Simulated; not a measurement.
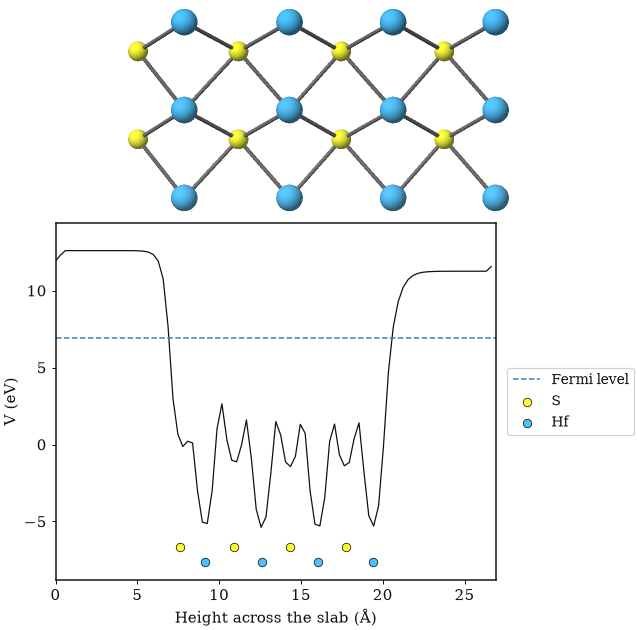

Plane-averaged electrostatic potential energy of an electron across the slab; circles at the bottom mark the heights of the atoms (positions after relaxation). The structure is drawn too.

The material is a (001) slab cut from HfS (P-6m2), ended by Hf above and S below, 8 atoms in the cell.

Method: DFT PBEsol, scalar-relativistic, plane waves, PAW, no spin polarisation, 12×12×1 k mesh.

Q: Read off the work function of each face.

A: The work function is 4.36 eV at the right face and 5.70 eV at the left.

Q: Do the two faces differ, and what does that say about the slab's dipole?

A: The vacuum level is 1.34 eV higher at the left than at the right, so the slab carries a dipole along its normal; the ramp in the vacuum, at or near the edge of the plot, is the dipole correction that keeps each side flat.

Q: How thick are slab and vacuum?

A: The outermost atoms are 11.8 Å apart, which leaves 15.1 Å of vacuum in a cell 26.9 Å high.

Spin-orbit coupling is left out, which matters for Hf.

Cost: the PBEsol relaxation behind this (8 atoms in its input) took 5.4 min of wall time on one thread of Intel Xeon Platinum 8259CL (Skylake/Cascade Lake), with a peak memory of 0.69 GiB. The host was shared with other jobs. The program was a development build.
